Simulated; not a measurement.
Input file:

```
crystal:
  lattice:
    - [2.124474828, 1.2265661138, 9.7917041711]
    - [-2.124474828, 1.2265661138, 9.7917041711]
    - [0.0, -2.4531322277, 9.7917041711]
  atoms:
    - { symbol: Bi, position: [0.6082589903, 0.6082589903, 0.6082589903] }
    - { symbol: Bi, position: [0.3917410097, 0.3917410097, 0.3917410097] }
    - { symbol: Te, position: [0.2139140253, 0.2139140253, 0.2139140253] }
    - { symbol: Te, position: [0.7860859747, 0.7860859747, 0.7860859747] }
    - { symbol: S, position: [0.0, 0.0, 0.0] }
basis:
  ecutwfc: 420
kpoints:
  mp_grid: { grid: [12, 12, 12] }
hamiltonian:
  xc: pbe
  dispersion: d3bj
scf:
  occupations: { method: gaussian, width: 0.01 }
output:
  forces: true
  stress: true
  eigenvalues: true
  write_density: true
  write_potential: true
  elf: true
  volumetric_format: npy
relax:
  adjacent_minimum: "off"
  f_tol: 0.005
  max_steps: 80
  cell: { stress_tol: 0.05 }
```

Command:

```sh
dft run input.yaml --threads 1 --pin off --max-ram 3072MiB --backend cpu --events-out ev --progress --plain --runs-dir out
```

Below, planes, directions and counts refer to the conventional cell (a = 4.25 Å, b = 4.25 Å, c = 29.42 Å, α = 90.00°, β = 90.00°, γ = 120.00°).

The fields are those of the relaxed geometry.

Space group R-3m.

Theory: DFT PBE+D3(BJ), scalar-relativistic, plane waves, PAW.

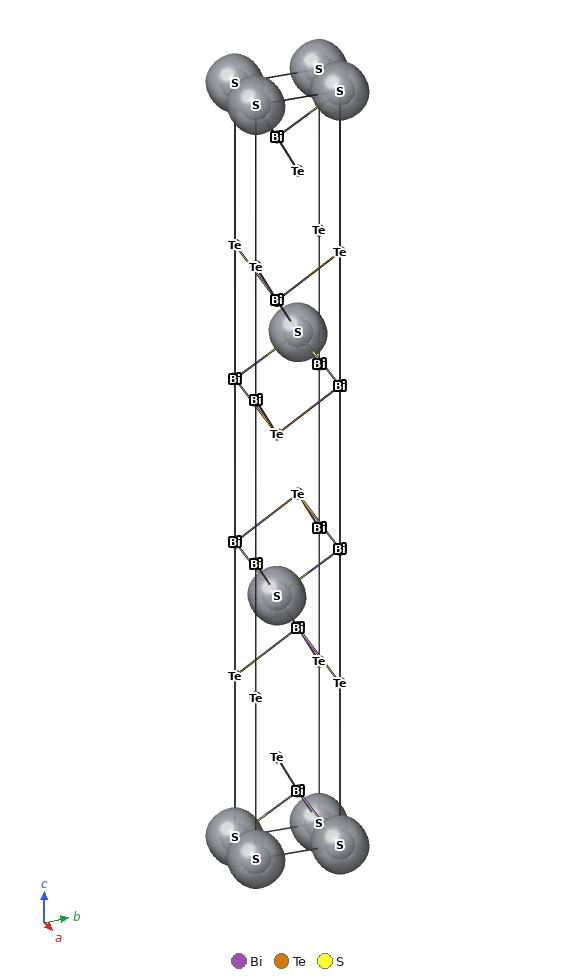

Bi2Te2S. Isosurface of the ELF at 0.75 (grey), seen slightly off an axis. Core shells and regions of very low density are left out. Sticks mark near contacts.

In a PAW calculation such maps are meaningful between the atoms, not at the nuclei.

> Where are the electrons localised?

At this value the surface marks out three regions wrapped around S (the valence shell of each), counted in one cell of 15 atoms. Any copies at cell faces, edges or corners count once.

Values along some short contacts:
Bi–S (2.99 Å): the ELF peaks at about 0.85 in the valence shell of S, 0.8 Å from its nucleus, and drops to about 0.25 between the two atoms. Bi–Te (3.04 Å): the ELF peaks at about 0.65 in the valence shell of Te, 1.3 Å from its nucleus, and drops to about 0.35 between the two atoms.

The PBE+D3(BJ) cell relaxation behind this (5 atoms in its input) took 4.5 min on one thread (processor not recorded). The program was a development build.
